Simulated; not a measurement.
**Band-structure calculation, with input and output: Ti2AlN (part 2 of 2)**

Ti2AlN (P6₃/mmc, 8 atoms in the cell); DFT HSE06, scalar-relativistic, plane waves, PAW, no spin polarisation; cutoff 420 eV, 9×9×2 k-mesh, Gaussian smearing of 0.1 eV. The structure derives from a Materials Project entry.

Geometry of the input (Å; fractional positions):
```
2.9941  0.0000  0.0000
-1.4971  2.5930  0.0000
0.0000  0.0000  13.6371
Ti 0.3333  0.6667  0.0852
Ti 0.6667  0.3333  0.5852
Ti 0.6667  0.3333  0.9148
Ti 0.3333  0.6667  0.4148
Al 0.3333  0.6667  0.7500
Al 0.6667  0.3333  0.2500
N  0.0000  0.0000  0.0000
N  0.0000  0.0000  0.5000
```

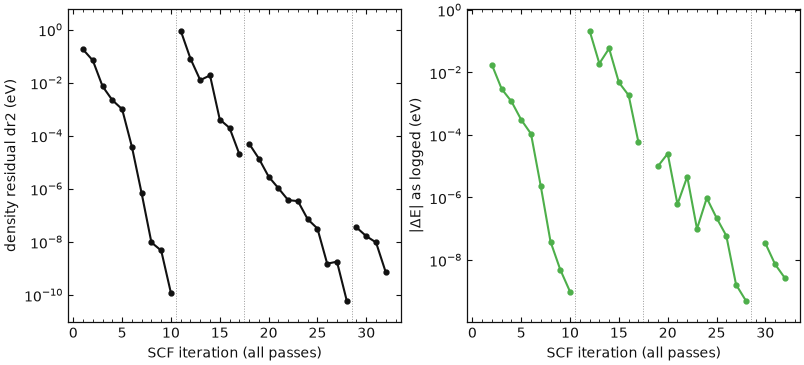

Figure 1. Convergence of the self-consistent field: density residual dr2 and size of the energy change against the SCF iteration. The run starts with a semilocal functional; after that each stretch between dotted lines is one SCF of the hybrid functional between two exact rebuilds of the exchange operator by the outer loop. Early passes are stopped at a loose threshold. The passes take 10, 7, 11 and 4 iterations.

```
hybrid outer 3: dexx = +9.728e-8 eV, tail = 1.80e-9 eV, Δε = 2.77e-4 eV (about 2.67e-5 eV left of the loop's levels), ΔF = 1.19e-4 eV/Å (tail 2.78e-4)
NSCF: frozen V_eff on 39 k-points
hybrid SCF converged: 3 outer / 22 inner (+10 warm-up), last move |dexx| = 9.73e-8 eV, tail = 1.80e-9 eV
Stability not checked: this state was not tested for a lower state beside it, because the functional holds exact exchange (a hybrid, or Hartree-Fock), whose exchange loop this test does not read (fock_operator; see scf.lower_state_search)
Free energy (F): -11849.453994 eV
Frozen-core exchange: fock
Harris-Foulkes:  -11849.453994 eV  (|F-HF|=5.28e-10)
Internal energy: -11849.435798 eV  (E = F + TS)
E sigma→0 (E₀):  -11849.444896 eV
Entropy (-TS):   -0.018196 eV (-2.274 meV/atom)
Fermi energy:    12.828338 eV
--- Per-component energies (eV) ---
  E_band       = -749.751144
  E_kinetic    = 1402.784501
  E_local      = -5820.170611  (includes V_loc(G=0)·N_el)
  E_nonlocal   = 125.438156
  E_hartree    = 2545.608649
  E_xc         = -482.059422
  E_vxc        = -566.736714  (∫ρ·V_xc dr)
  E_exx        = -192.010945  (= α·E_x^exact, valence–valence)
  E_paw        = -5293.850828  (= ΣΔE_a)
  E_vpaw       = -598.260565  (= ΣTr[D̂ρ^β])
  E_aug_tail   = 0.000619  (compensation charges beyond the density's cutoff)
  E_ewald      = -4134.354173
  E_core_change = -0.821742  (= ΣΔE_core)
  E_smearing   = -0.018196  (= −TS)
  E_closure    = -0.000002  (closes the sum)
  Σ components = -11849.453994   (vs F -11849.453994, Δ=0.00e0)
--- Forces (eV/Å), atoms counted from 1 ---
  atom   1  Ti    -0.00000000    -0.00000000    -0.11857928
  atom   2  Ti     0.00000000     0.00000000    -0.11857928
  atom   3  Ti     0.00000000     0.00000000     0.11857928
  atom   4  Ti    -0.00000000    -0.00000000     0.11857928
  atom   5  Al    -0.00000000    -0.00000000     0.00000000
  atom   6  Al     0.00000000     0.00000000     0.00000000
  atom   7  N     -0.00000000     0.00000000     0.00000000
  atom   8  N     -0.00000000    -0.00000000     0.00000000
  max |Σ_I F_I| component: 2.78e-17 eV/Å
--- Stress (GPa, compression-positive) ---
       -5.129773       0.000000       0.000000
        0.000000      -5.129773      -0.000000
        0.000000      -0.000000      -3.927962
  P = ⅓ Tr σ = -4.7292 GPa (-47.292 kbar)
--- Band table (eV; the first three rows and the last of 24) ---
  k-point 0: bands = ["-49.2406", "-49.2405", "-49.1613", "-49.1613", "-24.1790", "-24.1759", "-23.6982", "-23.6943", "-23.6370", "-23.6370", "-23.6370", "-23.6370", "-23.5956", "-23.5956", "-23.5956", "-23.5956", "-5.4049", "-5.3942", "2.9384", "3.3986", "4.7049", "5.6823", "7.4498", "7.4498", "7.4523", "7.4523", "8.7689", "10.1284", "12.0451", "12.8744", "13.5792", "13.5792", "13.5993", "13.5993", "14.6752", "14.6752", "14.7330", "14.7330", "15.3320", "15.4549"]
  k-point 1: bands = ["-49.2406", "-49.2406", "-49.1613", "-49.1613", "-24.1774", "-24.1774", "-23.6962", "-23.6962", "-23.6370", "-23.6370", "-23.6370", "-23.6370", "-23.5956", "-23.5956", "-23.5956", "-23.5956", "-5.3995", "-5.3995", "3.1273", "3.1273", "5.2007", "5.2007", "7.4510", "7.4510", "7.4510", "7.4510", "9.4020", "9.4020", "12.5442", "12.5442", "13.5892", "13.5892", "13.5892", "13.5892", "14.7033", "14.7033", "14.7033", "14.7033", "15.3910", "15.3910"]
  k-point 2: bands = ["-49.2305", "-49.2304", "-49.1554", "-49.1553", "-24.1616", "-24.1584", "-23.7342", "-23.7324", "-23.6673", "-23.6652", "-23.6582", "-23.6582", "-23.6432", "-23.6429", "-23.5997", "-23.5997", "-5.2975", "-5.2889", "3.2433", "3.6292", "4.9847", "5.8780", "6.8994", "7.1263", "7.4454", "7.4477", "9.2064", "10.1097", "12.1531", "12.8436", "12.8700", "13.0794", "13.7926", "13.8197", "13.9815", "14.4508", "14.5530", "14.6239", "15.3632", "15.4790"]
  k-point 23: bands = ["-49.1231", "-49.1231", "-49.1229", "-49.1229", "-24.0891", "-24.0891", "-24.0296", "-24.0296", "-24.0283", "-24.0283", "-23.8874", "-23.8874", "-23.7256", "-23.7256", "-23.7219", "-23.7219", "-4.4630", "-4.4630", "5.7910", "5.7910", "5.8096", "5.8096", "6.9047", "6.9047", "9.6449", "9.6449", "10.3050", "10.3050", "10.7521", "10.7521", "11.1663", "11.1663", "12.5570", "12.5570", "14.1877", "14.1877", "15.1952", "15.1952", "15.3364", "15.3364"]
--- Löwdin populations: 8 sites ---
  site symbol       q [e]
     0     Ti     11.2524
     1     Ti     11.2524
     2     Ti     11.2524
     3     Ti     11.2524
     4     Al      3.4744
     5     Al      3.4744
     6      N      5.7699
     7      N      5.7699
  spilling = 0.007840 (of n_electrons = 64.000000)
```

**File populations.tsv**
```
# site	symbol	l	j	q
# orbitals = lowdin
# n_electrons = 64.000000
# spilling = 0.007840
0	Ti	0_3S	-	1.886259
0	Ti	0_4S	-	0.535539
0	Ti	1_3P	-	5.988403
0	Ti	2_3D	-	2.842230
1	Ti	0_3S	-	1.886259
1	Ti	0_4S	-	0.535539
1	Ti	1_3P	-	5.988403
1	Ti	2_3D	-	2.842230
2	Ti	0_3S	-	1.886259
2	Ti	0_4S	-	0.535539
2	Ti	1_3P	-	5.988403
2	Ti	2_3D	-	2.842230
3	Ti	0_3S	-	1.886259
3	Ti	0_4S	-	0.535539
3	Ti	1_3P	-	5.988403
3	Ti	2_3D	-	2.842230
4	Al	0_3S	-	1.005499
4	Al	1_3P	-	2.468908
5	Al	0_3S	-	1.005499
5	Al	1_3P	-	2.468908
6	N	0_2S	-	1.536881
6	N	1_2P	-	4.232974
7	N	0_2S	-	1.536881
7	N	1_2P	-	4.232974
```

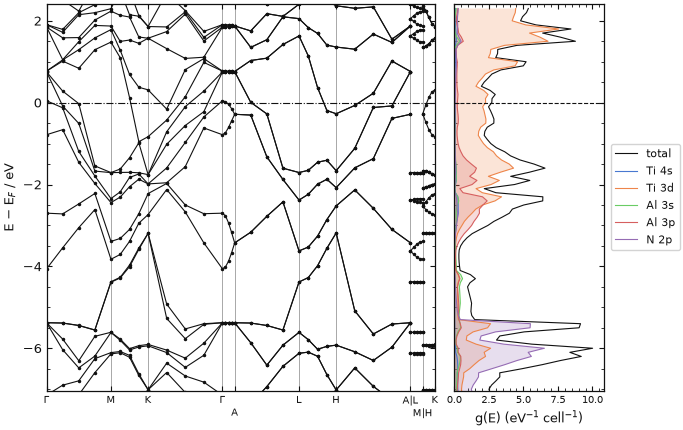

Figure 2. Band structure along Γ–M–K–Γ–A–L–H–A|L–M|H–K and density of states (projected on Löwdin-orthogonalised atomic shells), with energies from the Fermi level. Bands cross the Fermi level: a metal at this level of theory.

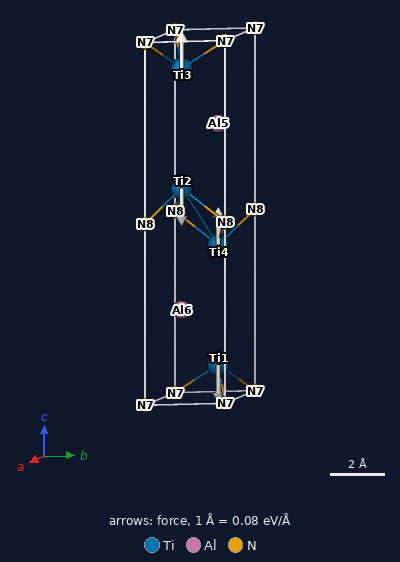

Figure 3. Forces on the atoms as white arrows (ball-and-stick view of the cell of the calculation, seen slightly off an axis; atoms are numbered from 1 in the order of the input). The largest act on all 4 Ti atoms (0.12 eV/Å). The geometry is not a stationary point of this energy.

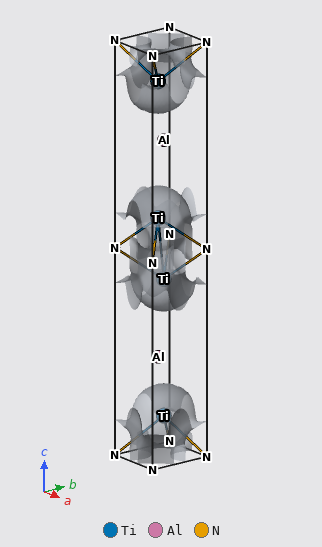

Figure 4. Isosurface of the valence electron density at 0.3 e/Å³ (grey), seen slightly off an axis. Sticks mark near contacts. The outline is the cell set on symmetry axes. At this value the density is joined into sheets; it holds about 80 % of the electrons treated as valence (semicore included). It is pinched off along the Ti–Al (2.83 Å), Ti–Ti (2.90 Å) and Al–Al (2.99 Å) contacts. On the grid the lowest density along these lines, outside the cores, is 0.55 e/Å³ (Ti–N, 2.08 Å), 0.21 e/Å³ (Ti–Al, 2.83 Å), 0.21 e/Å³ (Ti–Ti, 2.90 Å) and 0.17 e/Å³ (Al–Al, 2.99 Å). The plotted fields are those of the smooth pseudo-waves, so they aren't physical inside the PAW spheres.

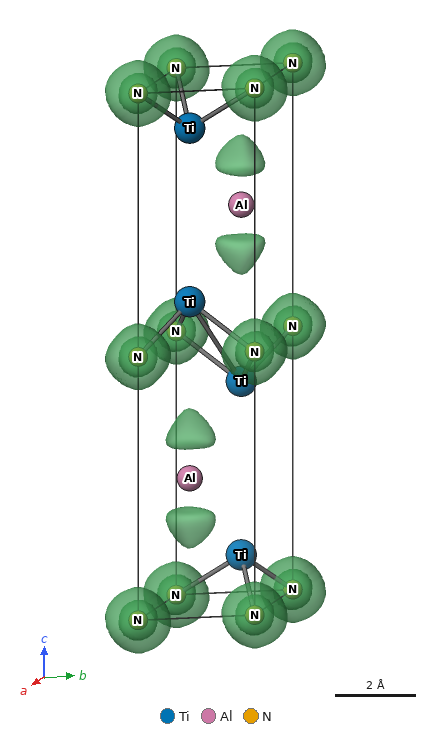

Figure 5. Isosurface of the electron localisation function at 0.75 (green), seen slightly off an axis. Core shells and regions of very low density are left out. Sticks mark near contacts. The outline is the cell set on symmetry axes. Profiles from the grid: Ti–N (2.08 Å): the ELF is about 0.20 at the midpoint (no shared pair; the contact is polar). Ti–Al (2.83 Å): the ELF is about 0.45 at the midpoint (no shared electron pair).

**Summary**

- outcome: converged
- space group (tolerance 0.01 Å): P6₃/mmc (194)
- electrons treated: 64
- free energy: −11849.4540 eV
- Fermi energy: 12.828 eV
- gap on the k-point mesh: none (metallic)
- pressure: −4.73 GPa
- largest force (length of the vector): 0.119 eV/Å
- wall time: 9.7 min (CPU time 63 min)
- peak memory: 3.9 GiB

Warnings of the run: the exchange loop's threshold is looser than advised for the stress; the SCF threshold is looser than advised for the printed stress.

Hardware: 8 threads of Intel Xeon Platinum 8375C (Ice Lake). The host was shared, and the program was a development build.
